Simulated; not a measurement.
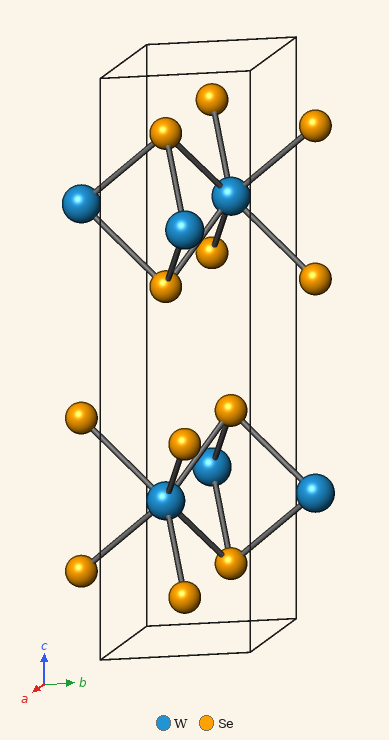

Shown here is a ball-and-stick view of the crystal, taken slightly off an axis. The frame is the conventional unit cell; atoms at its boundary are shown with their periodic copies. Outside the box, the atoms bonded to those within are drawn. Cell: a = 3.28 Å, b = 3.28 Å, c = 12.79 Å, α = 90.00°, β = 90.00°, γ = 120.00°.

Provenance: a structure listed in the Materials Project. Earlier steps of the study may have refined or changed the cell and positions. It was run through an electronic-structure code as a DFT input.

Question: Describe the crystal.

Answer: The material is WSe₂. The symmetry is that of P6_3/mmc (No. 194), on a primitive hexagonal lattice. The prototype is 2H molybdenite (MoS₂) type. Counting shared atoms by their share gives 2 W, 4 Se, or 6 atoms. The neighbours of W are six Se in a trigonal prismatic arrangement at about 2.5 Å. Se is surrounded by three W in a trigonal pyramidal arrangement at about 2.5 Å. Some metal-metal contacts may not be counted. The contacts within bonding distance build WSe2 layers parallel to (001).

The calculation used DFT PBE+D3(BJ), scalar-relativistic, plane waves, PAW, with plane-wave cutoff 420 eV, k-grid 12×12×2, Gaussian smearing of 0.02 eV, no spin polarisation.

Question: What is the band gap, if any?

Answer: A semiconductor at this level, with a gap of 0.88 eV, indirect.

Question: What does a Bader analysis give?

Answer: W +1.07 e; Se -0.54 e.

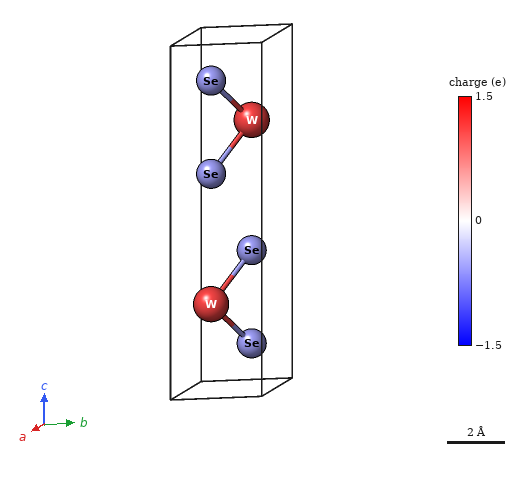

The atoms coloured by those charges. The run's cell of 6 atoms is drawn.

Question: Is the structure in equilibrium?

Answer: Yes. All forces vanish to within 0.01 eV/Å. The pressure is 0.0 GPa, close to zero.

Timing: a run of the PBE+D3(BJ) single point behind this (6 atoms in its input) took 86 s of wall time on one thread of Arm Neoverse V2. Launch command: `dft run input.yaml --threads 1 --pin off --max-ram 2560MiB --backend cpu --events-out ev --progress --plain --runs-dir out`. The host was shared, and the program was a development build.
